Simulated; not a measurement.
System: rocksalt KBr, space group Fm-3m, 2 atoms in the primitive cell, in a cell relaxed beforehand; cubic a = 6.549 Å. Here the cell is stretched along z by ±0.5 %, with x and y held, and the atoms are carried along without relaxing. PBEsol, all-electron LAPW, spin-orbit coupling, no magnetisation, 6×6×6 k mesh.

Unstrained, the conduction levels that are followed lie 4.18 eV (Γ) and 5.56 eV (X) above the valence top at Γ.

### How will the band edges respond?

For each 1 % of strain: −25 meV at Γ, +22 meV at X [001] and +10 meV at X [100]/[010]. For the X levels E[001] − E[100] = Ξu (εzz − εxx), and the splitting is +12 meV for 1 %, so Ξu = 1.2 eV.

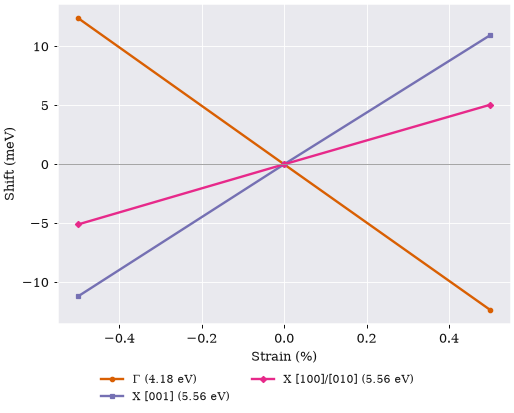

Shifts of the lowest conduction level at the points named, against the centre of the valence top at Γ (unstrained energies in the legend). Directions are on the cubic axes.

LDA, GGA and most meta-GGA functionals understate gaps.

Run times: 3 timed runs behind this (inputs of 2 atoms) needed 17 to 30 s of wall time each, on one thread of Intel Xeon 6975P-C (Granite Rapids). The hosts were shared with other jobs. The program was a development build.
